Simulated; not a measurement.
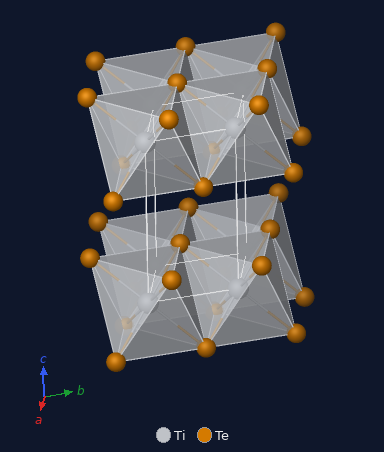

The figure gives a polyhedral picture of the atoms, viewed from a general direction. Thin lines show the conventional unit cell, with boundary atoms drawn in all their periodic places. Some atoms of the next cells are drawn as well. Cell: a = 3.777 Å, b = 3.777 Å, c = 6.499 Å, α = 91.07°, β = 91.07°, γ = 119.99°.

The solid is TiTe2. The structure has P-1 (No. 2) symmetry and a primitive triclinic lattice. One cell contains 1 Ti, 2 Te, 3 atoms in all. The polyhedra are TiTe6 octahedra; they share edges. Ti bonds to six Te in an octahedral arrangement at about 2.7 to 2.8 Å. The neighbours of Te are three Ti in a trigonal pyramidal arrangement at about 2.7 to 2.8 Å. The contacts within bonding distance build TiTe2 layers parallel to (001).

It goes back to a structure as deposited in the Crystallography Open Database. The cell was then strained or its atoms displaced on purpose. The program was used for an electronic-structure calculation on it.

Timing: the PBE single point behind this (3 atoms in its input) took 78 s of wall time on one thread of virtual AMD Turin (Zen 5), with a peak memory of 1.1 GiB. The host was shared with other jobs. The program was a development build.
